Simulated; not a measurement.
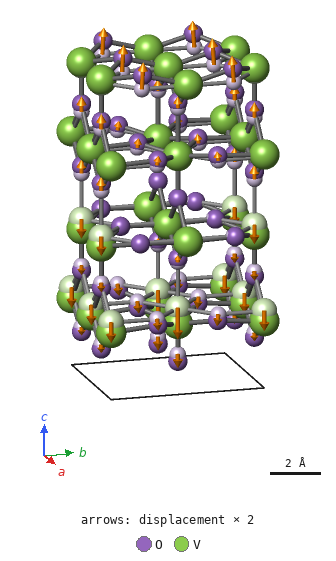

A relaxation of a slab of composition VO$_{2}$ (cut from the Pnnm phase). The starting structure is drawn faded, the final one solid; orange arrows show the displacements, 2 times their true length.

Style: ball-and-stick. Shown: the 2 × 1 repeat of the cell, outlined in the plane, without the vacuum (origin shifted), slightly off an axis.

Case: (1 0 -1) slab, atoms relaxed. The slab is the (1 0 -1) face of VO2.

These are results of DFT PBE, scalar-relativistic, plane waves, PAW, not measurements. (plane-wave cutoff 420 eV; k-point mesh 12 × 6 × 1; occupations gaussian; smearing width 0.1 eV; collinear spin; dipole correction; atoms relaxed in a fixed cell; force threshold 0.02 eV/Å; at most 60 steps)

> What did the optimiser do to the structure, and how much energy did it gain?

A V atom moves most relative to the layer's centre: 0.67 Å along the normal (−c). Largest moves by element: V 0.67 Å, O 0.57 Å. The lattice vectors keep their values. Near-neighbour distances that change, for instance: O–V 1.945 → 2.748 Å, O–V 1.945 → 2.653 Å, O–V 1.945 → 1.572 Å, O–V 1.945 → 2.269 Å. Bonds break, among them: O–V (1.94 → 2.65 Å), O–V (1.94 → 2.75 Å). Bond angles that change, for instance: O–V–O 180.0° → 149.5°, O–V–O 180.0° → 154.4°, O–V–O 180.0° → 155.4°. After 12 accepted moves (13 points after the start) the energy has fallen by 3.973 eV per cell of the calculation. Largest force component: 6.1 eV/Å at the start, 0.0085 eV/Å at the end. The line search rejected the trial step at point 10 of the run. The run took 36 min on 2 threads of Intel(R) Xeon(R) 6975P-C (Granite Rapids), with other jobs on the host, peak memory 3 GiB.
